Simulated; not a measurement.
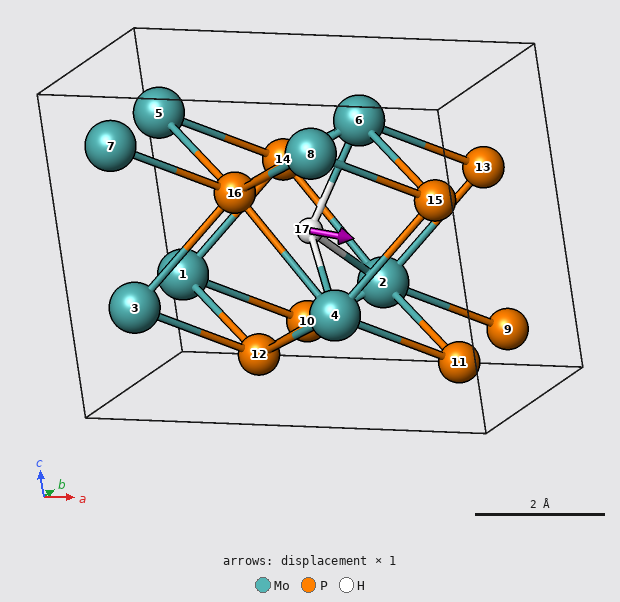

A relaxation of a defect cell of composition Mo$_{8}$P$_{8}$H. The starting structure is drawn; purple arrows show the displacements, at their true length.

The picture is a ball-and-stick view of the cell of the calculation (origin shifted), seen slightly off an axis.

Case: H interstitial, charge +0, atoms relaxed.

Theory: DFT PBE, scalar-relativistic, plane waves, PAW. Set-up: plane-wave cutoff 420 eV; k-point mesh 4 × 4 × 4; occupations gaussian; smearing width 0.1 eV; no spin polarisation; atoms relaxed in a fixed cell; force threshold 0.02 eV/Å; at most 60 steps.

> Which element moves most?

Hydrogen: up to 0.74 Å, against 0.07 Å for phosphorus.

> What did the optimiser do to the structure, and how much energy did it gain?

The energy falls by 0.531 eV per cell of the calculation in 4 accepted moves (5 points after the start). The largest force component goes from 1.4 to 0.016 eV/Å. 1 step only repeated the SCF at the same geometry. The atom that moves furthest is H17 (0.74 Å roughly along +a). Largest moves by element: H 0.74 Å, P 0.07 Å, Mo 0.05 Å. The cell doesn't change. Among the contacts that change: Mo4–H17 2.109 → 1.884 Å, Mo2–H17 2.051 → 1.885 Å, Mo6–H17 1.941 → 1.885 Å, Mo7–P11 2.460 → 2.434 Å. Bond angles that change, for instance: Mo2–H17–Mo4 102.3° → 120.0°, Mo4–H17–Mo6 106.2° → 120.0°, Mo2–H17–Mo6 108.5° → 120.0°. Cost: 2.6 min on 4 threads of Arm Neoverse V1 (shared host), peak memory 1.1 GiB.

Limits of the set-up: the periodic images lie only 6.4 Å apart, so the values are limited by the cell's size.
